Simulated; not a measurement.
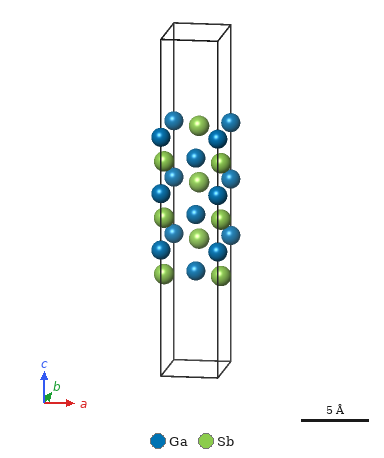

View from the side at a slight tilt, drawn as a spheres-only model. The simulation cell is outlined; an atom on or near a face, edge or corner is repeated at each equivalent position.

GaSb, a = 4.32 Å, b = 6.11 Å, c = 25.80 Å, α = 90.00°, β = 90.00°, γ = 90.00°.

Setup: unnamed code, DFT PBEsol, scalar-relativistic, plane waves, PAW; an energy cutoff of 420 eV, an 8×6×1 k-point mesh, Gaussian smearing of 0.1 eV, no spin polarisation.

> What is the band gap, if any?

A semiconductor at this level, with a gap of 0.10 eV on the k-mesh (the true edges may lie between mesh points, so the gap can be somewhat smaller).

The starting point was a structure based on an entry of the Crystallography Open Database, from which, or from its relaxed cell, a slab was cut. Earlier steps of the study may have refined or changed the cell and positions. It was run through an electronic-structure code as a DFT input.

At this level of theory the cell isn't at rest (force components up to 1.0 eV/Å), so its distances can differ from those at equilibrium, the more so the softer the solid.

The PBEsol single point behind this (12 atoms in its input) needed 3 min of wall time on one thread of Intel Xeon Platinum 8259CL (Skylake/Cascade Lake), with a peak memory of 1.4 GiB. The host was shared with other jobs. The program was a development build.
